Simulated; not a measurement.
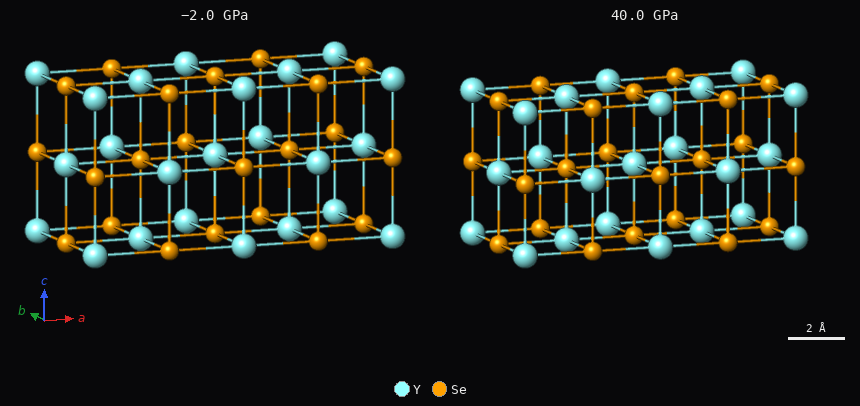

Solid YSe (set up in Fm-3m), relaxed (cell and atoms) at several target pressures. The picture shows the first and the last member. Style: ball-and-stick. Shown: the conventional cell (4 times the calculation's cell), repeated 2 × 1 × 1 with one cell outlined, slightly off an axis. Lengths and directions refer to the drawn axes.

Computed with an electronic-structure code: DFT PBEsol, scalar-relativistic, plane waves, PAW. (plane-wave cutoff 420 eV; k-point mesh 12 × 12 × 12 at −2.0 to 10.0, 14 × 14 × 14 at 20.0 and 40.0 GPa; occupations gaussian; smearing width 0.1 eV; no spin polarisation; cell and atoms relaxed; force threshold 0.008 eV/Å)

```
pressure (GPa)  volume (Å³/atom)  a (Å)
          −2.0            23.583  5.735
           0.0            23.015  5.689
           2.0            22.520  5.648
           5.0                 ?      ?
          10.0            20.962  5.515
          20.0            19.595  5.392
          40.0            17.736  5.216
```

One row is withheld. What does the calculation give there?

Answer. Murnaghan's form V = V₀(1 + B′P/B₀)^(−1/B′), with V₀ = 23.015 Å³ from the row at zero pressure, fits the other rows with B₀ = 88.8 GPa and B′ = 3.89 (largest miss 0.019 Å³). At 5.0 GPa it gives 23.015 × (1 + 3.89 × 5.0/88.8)^(−1/3.89) = 21.873 Å³ per atom. The calculation gives 21.867 Å³/atom (a = 5.593 Å). The estimate is 0.006 Å³/atom too high. From the first member to the last: Se–Y 2.868 → 2.608 Å.

The whole series:

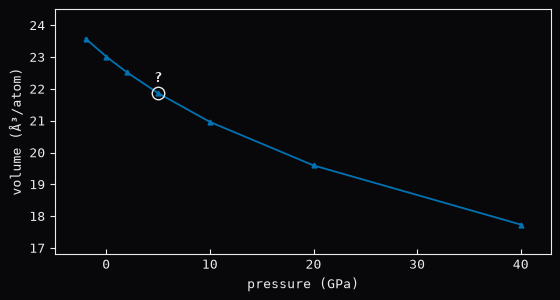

Timing: 7 of the runs behind this (inputs of 2 atoms) took 8.1 to 20 s of wall time each (median 9.1 s), on one thread of Arm Neoverse V1 (where recorded). Among them: PBEsol cell relaxation, 20 s. Launch command of the longest: `dft run input.yaml --threads 1 --pin off --max-ram 2560MiB --backend cpu --events-out ev --progress --plain --runs-dir out`. Some hosts were shared, and the program was a development build.
